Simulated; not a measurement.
# WC: what the fields show

```xyz
2
Lattice="2.9005 0.0000 0.0000 -1.4503 2.5119 0.0000 0.0000 0.0000 2.8290" Properties=species:S:1:pos:R:3 pbc="T T T"
W     0.0000    0.0000    0.0000
C     1.4503    0.8373    1.3895
```

Space group P3m1; changed on purpose from its base cell (all C atoms moved +0.025 Å, as atom 2 towards its neighbour atom 2 (C) at 2.829 A); not relaxed (largest force 0.4 eV/Å); computed pressure about 9 GPa in this cell.

Level of theory: DFT PBE, scalar-relativistic, plane waves, PAW.

Core electrons are frozen (PAW), and the valence fields are smoothed inside the atomic spheres.

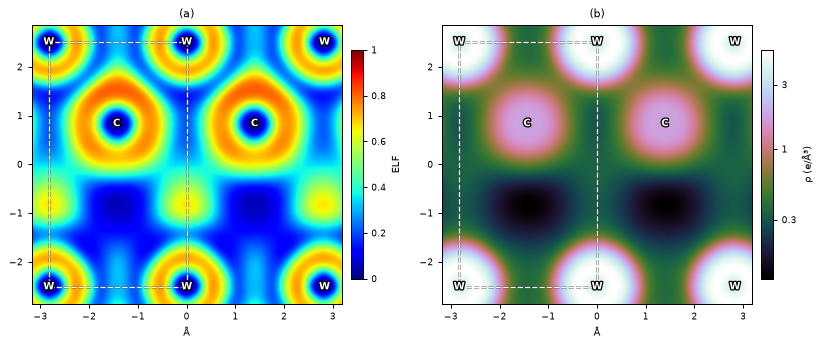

Figure 1. (a) electron localisation function; (b) valence pseudo-density on the (110) plane of the conventional cell.

Q: What does the map show?

A:
- The plane passes through W and C nuclei.
- W–C (2.18 Å): ρ at the midpoint is about 0.7 e/Å³; the ELF peaks at about 0.80 in the valence shell of C, 0.7 Å from its nucleus, and is about 0.30 at the midpoint.
- W–W (2.83 Å): ρ is about 0.37 e/Å³ halfway; the ELF is about 0.30 at the midpoint.
- Between the atoms the lowest density in this plane is 0.11 e/Å³.
- The features right at W lie inside the PAW spheres, where the map follows smoothed inner orbitals and isn't to be read closely.

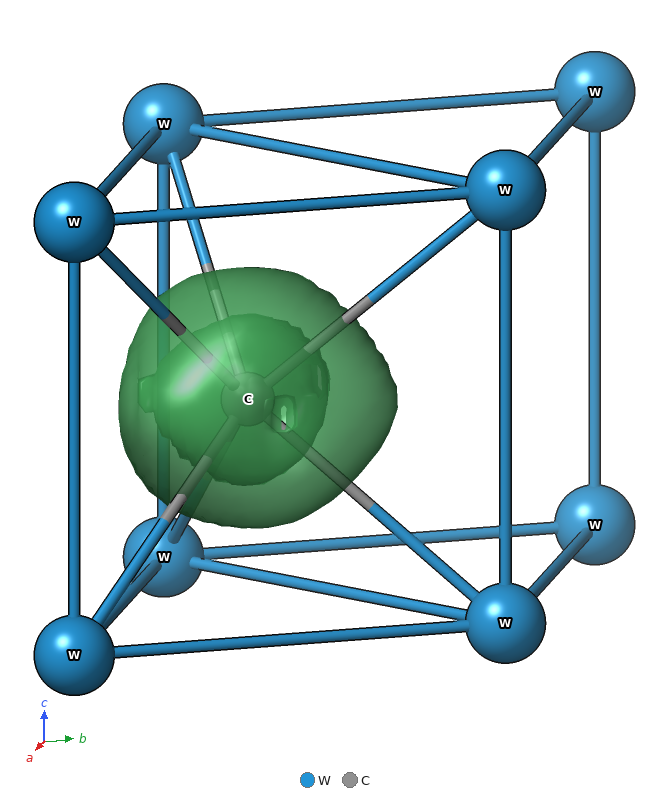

Figure 2. Isosurface of the ELF at 0.7 (green), seen slightly off an axis. Core shells and regions of very low density are left out. Sticks mark near contacts.

Q: What do the ELF domains correspond to?

A: The ELF exceeds this value in one region wrapped around C (its valence shell), counted in one cell of 2 atoms. Any copies at cell faces, edges or corners count once.

Q: Does the calculation give a band gap?

A: It has no gap at the Fermi level at this level of theory.

Time and hardware: the PBE single point behind this (2 atoms in its input) took 4.8 s (wall time) on one thread of AMD EPYC 9R45 (Zen 5), with a peak memory of 0.5 GiB. The command was `dft run input.yaml --threads 1 --pin off --max-ram 2560MiB --backend cpu --events-out ev --progress --plain --runs-dir out`. The host was shared, so the time is rough. The program was a development build.
